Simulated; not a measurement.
Consider ZnO.

Input file:

```
crystal:
  lattice:
    - [0.0, 2.2744067431, 2.2744067431]
    - [2.2744067431, 0.0, 2.2744067431]
    - [2.2744067431, 2.2744067431, 0.0]
  atoms:
    - { symbol: Zn, position: [0.0, 0.0, 0.0] }
    - { symbol: O, position: [0.25, 0.25, 0.25] }
basis:
  ecutwfc: 420
kpoints:
  mp_grid: { grid: [14, 14, 14] }
hamiltonian:
  xc: pbesol
scf:
  occupations: { method: gaussian, width: 0.02 }
output:
  forces: true
  stress: true
  eigenvalues: true
  write_density: true
  write_potential: true
  elf: true
  volumetric_format: npy
relax:
  adjacent_minimum: "off"
  f_tol: 0.005
  max_steps: 80
  cell: { stress_tol: 0.05 }
```

Launched as:

```sh
dft run input.yaml --threads 2 --pin off --max-ram 5120MiB --backend cpu --events-out ev --progress --plain --runs-dir out
```

Below, planes, directions and counts refer to the conventional cell (a = 4.55 Å, b = 4.55 Å, c = 4.55 Å, α = 90.00°, β = 90.00°, γ = 90.00°).

The fields are those of the relaxed geometry.

Space group F-43m.

All numbers below come from an electronic-structure code, DFT PBEsol, scalar-relativistic, plane waves, PAW.

Q: Predict the valence pseudo-density and electron localisation function between the atoms.

A: Zn–O (1.97 Å): ρ at the midpoint is about 0.61 e/Å³; the ELF peaks at about 0.85 in the valence shell of O, 0.6 Å from its nucleus, and is about 0.25 at the midpoint: no localised pair shows between them.

Q: Does the calculation make it a metal, or give it a gap?

A: It is gapped, with a Kohn–Sham gap of 0.60 eV at the computed k-points (the band edges may lie off the mesh, which would make the gap smaller).

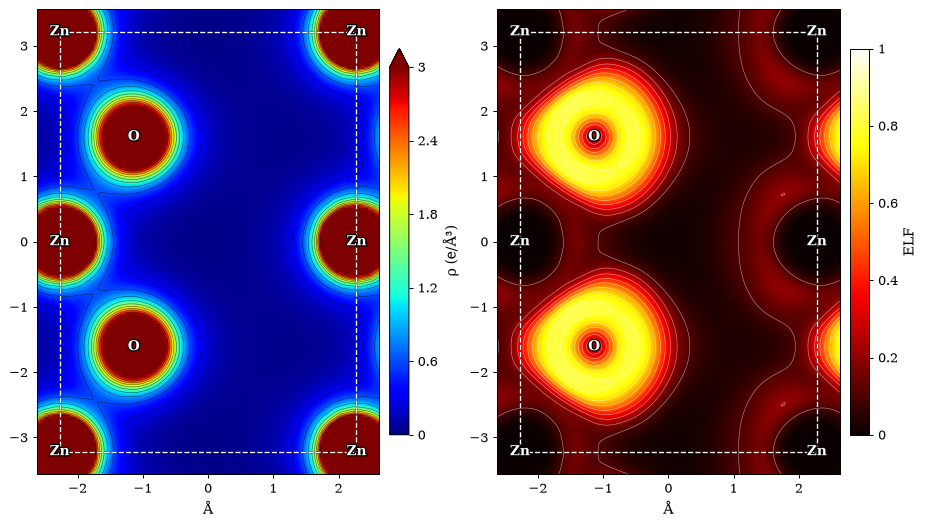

Computed valence pseudo-density and electron localisation function on the (011) plane of the conventional cell, in this order. 

The density is the valence pseudo-density of a PAW calculation; it isn't the true density close to the nuclei.

Time and hardware: the PBEsol cell relaxation behind this (2 atoms in its input) took 3.8 s on 2 threads of Arm Neoverse V2, with a peak memory of 0.33 GiB. The host was shared, and the program was a development build.
